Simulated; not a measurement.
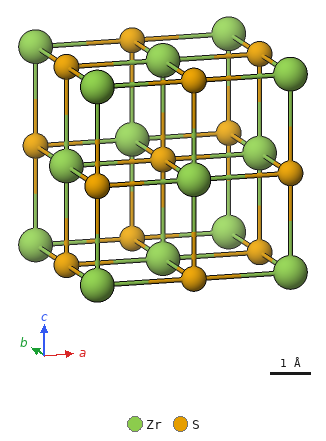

Phonons of solid ZrS, at the zone centre. Style: ball-and-stick. Shown: the conventional cell (4 times the calculation's cell), slightly off an axis. Lengths and directions refer to the drawn axes.

Computed with DFT LDA, scalar-relativistic, plane waves, PAW.

The input:
```yaml
crystal:
  lattice:
    - [0.0, 2.5682303311, 2.5682303311]
    - [2.5682303311, 0.0, 2.5682303311]
    - [2.5682303311, 2.5682303311, 0.0]
  atoms:
    - { symbol: Zr, position: [0.0, 0.0, 0.0] }
    - { symbol: S, position: [0.5, 0.5, 0.5] }
basis:
  ecutwfc: 420
kpoints:
  mp_grid: { grid: [14, 14, 14] }
hamiltonian:
  xc: lda
scf:
  occupations: { method: fermi_dirac, width: 0.15 }
output:
  eigenvalues: true
phonons:
  method: dfpt
  eigenvectors: true
```

Command:
```bash
dft run input.yaml --threads 1 --pin off --max-ram 3072MiB --backend cpu --events-out ev --progress --plain --runs-dir out
```

The frequencies depend somewhat on the k-mesh and the smearing.

### Give the spectrum at this point.

The calculation's cell holds 2 atoms, so there are 3 optical modes, in 1 level. The optical modes span T₁u. No level is unstable.

```
level  symmetry  frequency (cm⁻¹)         activity
    1       T₁u               271  infrared-active
```

In this calculation the crystal has no gap, so free carriers would screen its infrared response.

The displacement patterns (one member of each degenerate set):

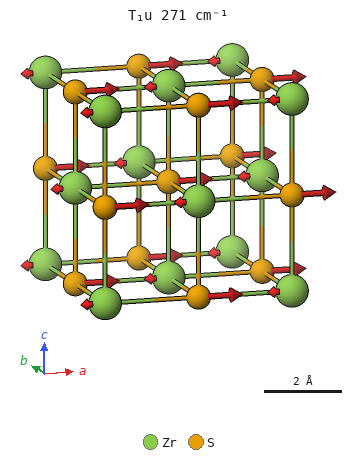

A run of the LDA phonon calculation behind this took 16 s (wall time) on one thread of Intel Xeon 6975P-C (Granite Rapids), with a peak memory of 0.71 GiB. The host was shared, so the time is rough. The program was a development build.
